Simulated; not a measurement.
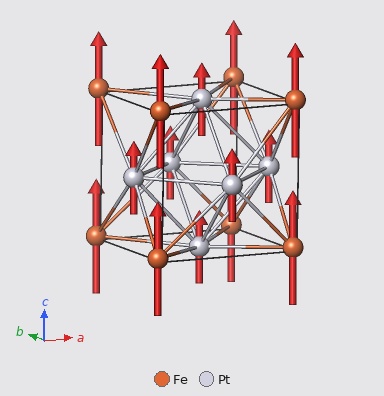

The figure gives a ball-and-stick picture of the atoms, viewed slightly off an axis. The lines enclose the simulation cell; boundary atoms appear with their images. Arrows are the site magnetic moments above 0.25 μB; longer means larger, and red and blue are up and down (without spin-orbit coupling the axis itself is arbitrary).

This is the state reached for FePt$_{3}$. Results below were computed with DFT PBEsol, scalar-relativistic, plane waves, PAW; the settings were a basis cut at 420 eV, a 10×10×10 grid in reciprocal space, Gaussian smearing of 0.1 eV, collinear spins.

Q: Characterise the magnetic order.

A: Ferromagnetic (within this cell). Site moments: 1 Fe +3.2 μB and 3 Pt +0.3 to +0.4 μB. The net spin moment of the whole cell is 4.3 μB.

Its origin is a structure as deposited in the Crystallography Open Database. The cell was then strained or its atoms displaced on purpose. It was run through an electronic-structure code as a DFT input.

At this level of theory the cell isn't at rest (compressed, at 6 GPa and force components up to 1.7 eV/Å), so its distances can differ from those at equilibrium, the more so the softer the solid, and its magnetic state may change on relaxation.

Time and hardware: the PBEsol single point behind this (4 atoms in its input) took 1.7 min (wall time) on one thread of Intel Xeon 6975P-C (Granite Rapids), with a peak memory of 1.2 GiB. Command: `dft run input.yaml --threads 1 --pin off --max-ram 2560MiB --backend cpu --events-out ev --progress --plain --runs-dir out`. The host was shared, so the time is rough. The program was a development build.
